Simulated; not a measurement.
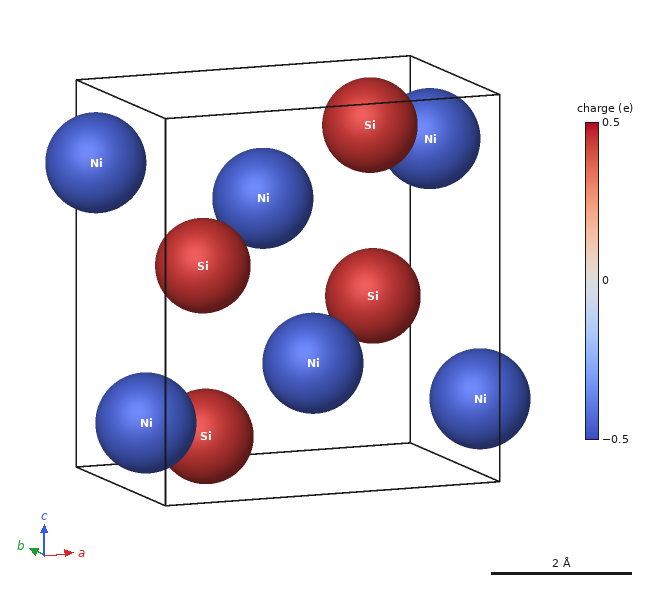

An orthographic spheres-only view of the structure, slightly off an axis. The frame is the simulation cell; atoms at its boundary are shown with their periodic copies. The atoms of this SiNi cell are coloured by their Bader charge.

Theory: DFT PBE, scalar-relativistic, plane waves, PAW. Numerical settings: plane-wave cutoff 420 eV, 8×10×6 k-mesh, Gaussian smearing of 0.1 eV, no spin polarisation (a spin-restricted run, not always the ground state).

Describe the charge distribution among the elements.

Most positive: Si; most negative: Ni. Charges: about Si +0.4 e; Ni -0.4 e.

The model was built from a measured structure from the Crystallography Open Database. Earlier steps of the study may have refined or changed the cell and positions. It was run through an electronic-structure code as a DFT input.

A run of the PBE single point behind this (8 atoms in its input) took 1.7 min of wall time on 2 threads of Intel Xeon Platinum 8488C (Sapphire Rapids), with a peak memory of 1.2 GiB. The host was shared with other jobs. The program was a development build.
